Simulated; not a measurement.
AlP

Input file:

```
crystal:
  lattice:
    - [0.0, 2.7534005778, 2.7534005778]
    - [2.7534005778, 0.0, 2.7534005778]
    - [2.7534005778, 2.7534005778, 0.0]
  atoms:
    - { symbol: Al, position: [0.0, 0.0, 0.0] }
    - { symbol: P, position: [0.25, 0.25, 0.25] }
basis:
  ecutwfc: 420
kpoints:
  mp_grid: { grid: [8, 8, 8] }
  band_path:
    path:
      - [[0.0, 0.0, 0.0], [-0.5, -0.5, 0.0], [-0.375, -0.375, 0.25]]
      - [[-0.375, 0.0, 0.375], [0.0, 0.0, 0.0], [0.0, 0.0, 0.5], [-0.5, -0.25, 0.25], [-0.5, -0.5, 0.0]]
    npoints: 14
hamiltonian:
  xc: pbe
scf:
  occupations: { method: gaussian, width: 0.02 }
  n_extra_bands: 6
output:
  forces: true
  stress: true
  eigenvalues: true
  populations: true
  dos: { projected: true, de: 0.02, nscf_kmesh: { grid: [12, 12, 12] } }
  bader: true
  write_density: true
  write_potential: true
  elf: true
  volumetric_format: npy
```

Launched as:

```sh
dft run input.yaml --threads 1 --pin off --max-ram 2560MiB --backend cpu --events-out ev --progress --plain --runs-dir out
```

Below, planes, directions and counts refer to the conventional cell (a = 5.51 Å, b = 5.51 Å, c = 5.51 Å, α = 90.00°, β = 90.00°, γ = 90.00°).

Space group F-43m; a structure taken from a database or generated by program, which may or may not match a known phase.

All numbers below come from DFT PBE, scalar-relativistic, plane waves, PAW.

In a PAW calculation such maps are meaningful between the atoms, not at the nuclei.

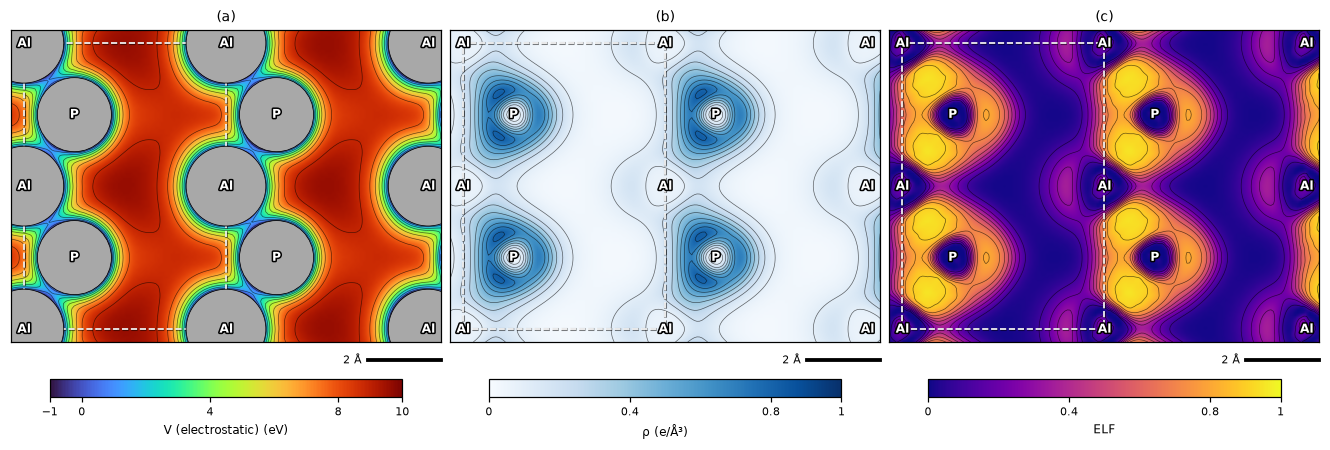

Figure 1. (a) electrostatic potential (local pseudopotential plus Hartree) felt by an electron; (b) valence charge density (pseudo); (c) electron localisation function on the (110) plane of the conventional cell. Grey discs cover the atomic cores in the potential map.

> Describe what can be read from this map.

The plane passes through Al and P nuclei.
Al–P (2.38 Å): the density is about 0.51 e/Å³ at the midpoint; the ELF peaks at about 0.95 between the atoms (a shared electron pair).
Between the atoms the lowest density in this plane is 0.02 e/Å³.
Outside the cores the potential energy rises away from the atoms and is highest about 2.4 Å from the nearest atoms; its zero is arbitrary.

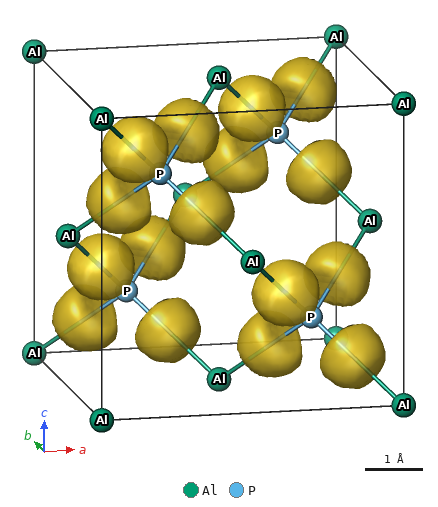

Figure 2. Isosurface of the electron localisation function at 0.85 (yellow), seen slightly off an axis. Core shells and regions of very low density are left out. Sticks mark near contacts.

> Where are the electrons localised?

At this value the surface marks out 16 regions between bonded Al–P atoms (shared pairs), counted in one cell of 8 atoms. Regions shared between cells count once.

> Which way does charge flow, and how much by Bader's partition?

Electrons move from Al towards P. Bader charges: Al +2.09 and P −2.09 e.

> Metal or insulator at this level of theory?

It is gapped, with a Kohn–Sham gap of 1.6 eV on the k-point mesh, an upper bound to the gap of this method.

The PBE single point behind this (2 atoms in its input) took 32 s of wall time on one thread of Intel Xeon at 2.7 GHz, with a peak memory of 0.32 GiB. The host was shared with other jobs. The program was a development build.
